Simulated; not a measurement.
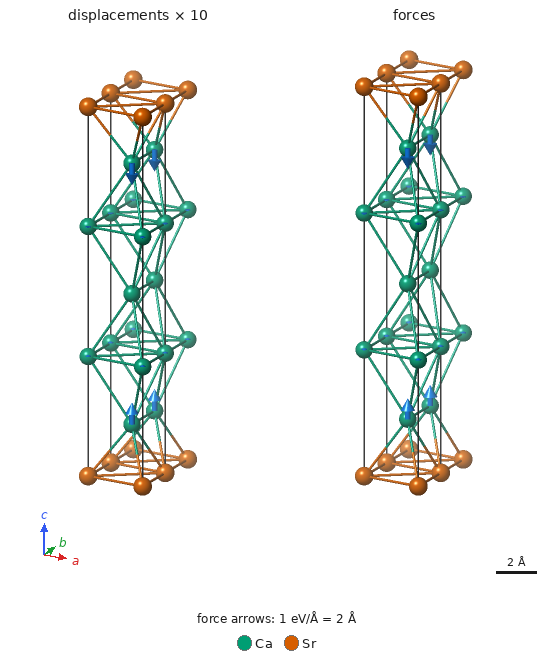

Left: a symmetric starting cell of SrCa5 (made from another compound by putting Sr in place of Mg), with blue arrows for the displacements applied to it (without the part that the change of the cell carries along). Right: the displaced structure with the computed forces. Besides, the cell is strained by +5.4 % along c and −0.6 % across it (volume +4.3 %). Style: ball-and-stick. Shown: the cell of the calculation, repeated 1 × 2 × 1 with one cell outlined, from a free direction.

These are results of DFT PBEsol, scalar-relativistic, plane waves, PAW, not measurements. Set-up: plane-wave cutoff 420 eV; k-point mesh 12 × 12 × 2; occupations gaussian; smearing width 0.1 eV; no spin polarisation.

Question: Where do the forces point?

Answer: The Ca atoms are displaced by up to 0.11 Å (root mean square over those that move 0.08 Å) relative to the cell. No relaxation follows. The starting cell wasn't computed here and needn't be at equilibrium, so the pressure needn't be due to the change alone. Among the bonded contacts that change: Ca–Sr 3.623 → 3.822 Å, Ca–Ca 4.069 → 4.205 Å, Ca–Ca 4.089 → 4.148 Å, Ca–Ca 4.008 → 3.986 Å. The space group stays P-6m2 (No. 187). The pressure is −0.9 GPa (not all of it need come from the change, since the unchanged cell can be under pressure at this level too). The largest forces, 0.53 eV/Å, act on 2 Ca atoms of the calculation's cell. The forces point along the displacements, not back (cosine 1.00).

The PBEsol single point behind this (6 atoms in its input) took 36 s on one thread (processor not recorded). The program was a development build.
